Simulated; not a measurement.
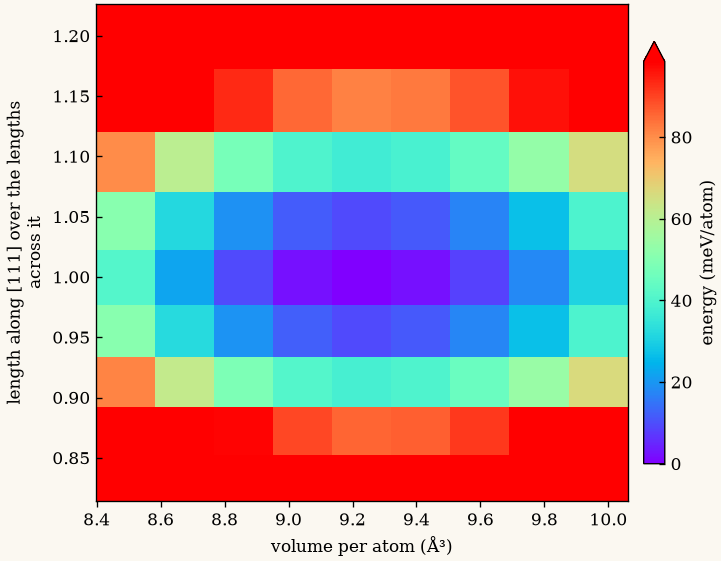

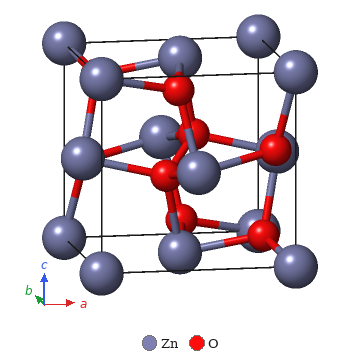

Energy landscape of ZnO2 (Pa-3, No. 205; 12 atoms in the cell). The energy is mapped over volume and the cell's shape. First axis: volume per atom. Second axis: length along [111] over the lengths across it, relative to the cubic cell. Nothing is relaxed (fractional coordinates fixed). Grid: 9 × 9 points. Points are written as (first, second). All energies are given in meV/atom relative to the lowest grid point. The band gap closes in part of the range. These are results of an electronic-structure code, DFT LDA, scalar-relativistic, plane waves, PAW, not measurements. Settings: cutoff 520 eV, k-mesh 6×6×6, gaussian smearing 0.05 eV, no spin polarisation.

The picture shows one coloured cell a grid point, one colour for all values above the top of the scale. The second picture is the structure at the lowest point

> Describe this landscape.

The lowest grid point is at (9.229 Å³, 1.000). No other kind of well shows on this grid. The highest grid point, (8.491 Å³, 0.834), lies 203 meV/atom above the lowest. Round the minimum the two coordinates are nearly uncoupled.

The values on the grid:

```
second ↓, first →  8.491  8.676  8.860  9.045  9.229  9.414  9.598  9.783  9.968
            1.200    189    169    154    144    140    140    144    152    163
            1.146    127    107     93     85     82     83     88     96    108
            1.095     80     61     48     40     37     39     44     53     66
            1.046     51     32     19     12      9     11     17     27     39
            1.000     41     22     10      2      0      2      8     18     31
            0.956     51     32     19     12     10     11     17     27     40
            0.913     81     62     49     41     38     40     45     54     66
            0.872    132    112     98     89     86     87     91    100    111
            0.834    203    181    166    157    152    152    155    163    173
```

The whole map (81 points run) took 11 min on 4 threads of Intel(R) Xeon(R) Platinum 8259CL CPU @ 2.50GHz (Skylake/Cascade Lake), on a shared host.

PAW datasets: the set soft_1.
